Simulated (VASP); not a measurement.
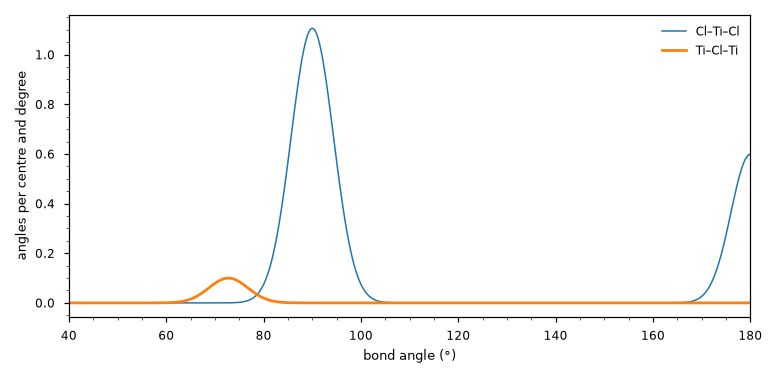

Bond-angle distributions computed from the structure of TiCl3; each angle is a Gaussian of σ = 4.0°. Bonds counted: Cl–Ti up to 3.14 Å. It is based on an entry of the Crystallography Open Database, as set up for an electronic-structure calculation.

Where do the angles cluster?

Answer. Cl–Ti–Cl: 88–92° (12 per centre); 180° (3 per centre)
Ti–Cl–Ti: 73° (1 per centre)

The structure has space group P6_3/mcm (No. 193); other forms of this composition would give other results.

The PBE single point behind this (8 atoms in its input) needed 2.1 min of wall time on one MPI rank of Intel Xeon Platinum 8488C (Sapphire Rapids). The host was shared with other jobs, which can slow a run.
